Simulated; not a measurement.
# ZnO$_{2}$: what the fields show

Input

```
crystal:
  lattice:
    - [4.9703560321, -0.0598595656, -0.0598595656]
    - [-0.0598595656, 4.9703560321, -0.0598595656]
    - [-0.0598595656, -0.0598595656, 4.9703560321]
  atoms:
    - { symbol: Zn, position: [0.0, 0.5, 0.5] }
    - { symbol: Zn, position: [0.5, 0.5, 0.0] }
    - { symbol: Zn, position: [0.5, 0.0, 0.5] }
    - { symbol: Zn, position: [0.0, 0.0, 0.0] }
    - { symbol: O, position: [0.4124604578, 0.0875395422, 0.9124604578] }
    - { symbol: O, position: [0.0875395422, 0.9124604578, 0.4124604578] }
    - { symbol: O, position: [0.9124604578, 0.4124604578, 0.0875395422] }
    - { symbol: O, position: [0.5875395422, 0.5875395422, 0.5875395422] }
    - { symbol: O, position: [0.4124604578, 0.4124604578, 0.4124604578] }
    - { symbol: O, position: [0.0875395422, 0.5875395422, 0.9124604578] }
    - { symbol: O, position: [0.9124604578, 0.0875395422, 0.5875395422] }
    - { symbol: O, position: [0.5875395422, 0.9124604578, 0.0875395422] }
basis:
  ecutwfc: 520.0
kpoints:
  mp_grid: { grid: [6, 6, 6] }
hamiltonian:
  xc: pbesol
scf:
  occupations: { method: gaussian, width: 0.05 }
output:
  forces: true
  stress: true
  eigenvalues: true
  write_density: true
  write_potential: true
  elf: true
  volumetric_format: npy
```

Run with:

```sh
dft run input.yaml --threads 4 --pin off --max-ram 8192MiB --backend cpu --events-out ev --progress --plain --runs-dir out
```

Below, planes, directions and counts refer to the conventional cell (a = 7.11 Å, b = 7.11 Å, c = 8.40 Å, α = 90.00°, β = 90.00°, γ = 120.00°).

Space group R-3; a cell that goes back to a database of computed crystals (as listed there, or changed since), not necessarily the ambient phase; not relaxed (largest force 0.6 eV/Å); computed pressure about −9 GPa in this cell.

Method: DFT PBEsol, scalar-relativistic, plane waves, PAW.

In a PAW calculation such maps are meaningful between the atoms, not at the nuclei.

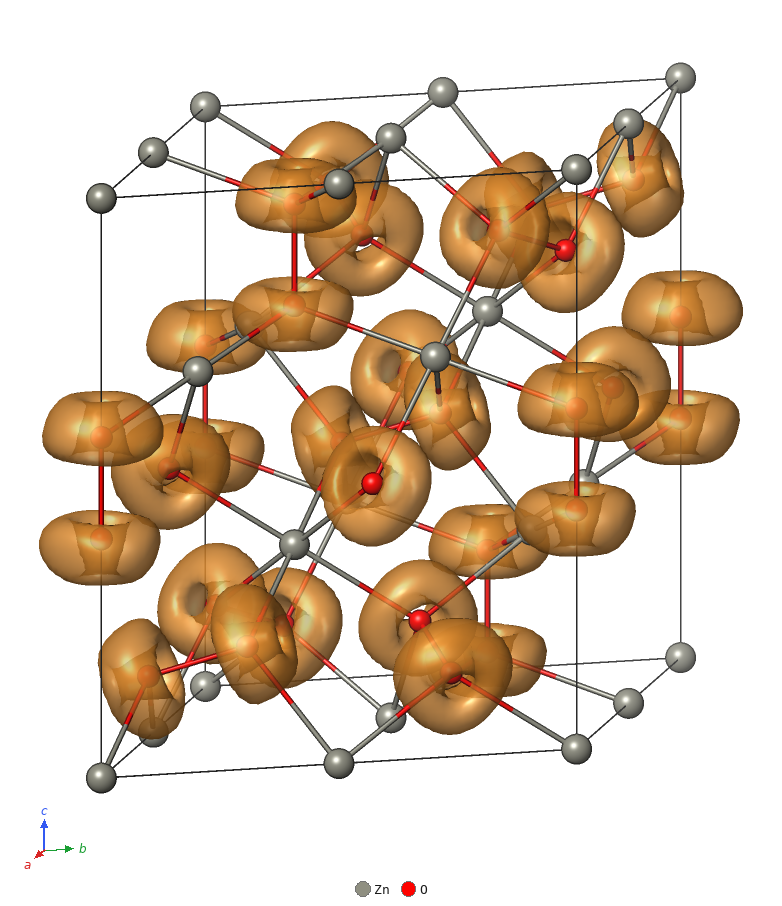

Figure 1. Isosurface of the electron localisation function at 0.75 (orange), seen slightly off an axis. Core shells and regions of very low density are left out. Sticks mark near contacts.

What do the ELF domains correspond to?

The surface consists of 24 regions wrapped around O (the valence shell of each), counted in one cell of 36 atoms. Regions shared between cells count once. Profiles from the grid: O–O (1.47 Å): the ELF peaks at about 0.70 between the atoms. Zn–O (2.12 Å): the ELF peaks at about 0.90 in the valence shell of O, 0.6 Å from its nucleus, and is about 0.20 at the midpoint: no localised pair shows between them.

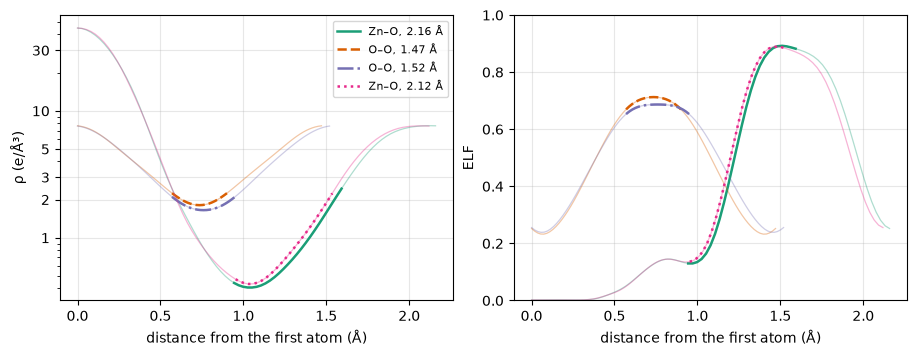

Figure 2. Valence electron density and ELF along straight lines between neighbouring atoms. Thin, pale parts lie inside the atomic spheres.

Compare the contacts.

Zn–O (2.16 Å): ρ at the midpoint is about 0.41 e/Å³; the ELF peaks at about 0.90 in the valence shell of O, 0.6 Å from its nucleus, and is about 0.20 at the midpoint (no localised pair shows between them).
O–O (1.47 Å): ρ at the midpoint is about 1.8 e/Å³; the ELF peaks at about 0.70 between the atoms.
O–O (1.52 Å): ρ is about 1.7 e/Å³ halfway; the ELF peaks at about 0.70 between the atoms.
Zn–O (2.12 Å): ρ at the midpoint is about 0.43 e/Å³; the ELF peaks at about 0.90 in the valence shell of O, 0.6 Å from its nucleus, and is about 0.20 at the midpoint; no localised pair shows between them.

Does the calculation make it a metal, or give it a gap?

It is gapped, with a Kohn–Sham gap of 1.9 eV at the computed k-points, an upper bound to the gap of this method.

Timing: the PBEsol single point behind this (12 atoms in its input) took 8.2 s of wall time on 4 threads of Intel Xeon Platinum 8259CL (Skylake/Cascade Lake), with a peak memory of 0.79 GiB. The host was shared, and the program was a development build.
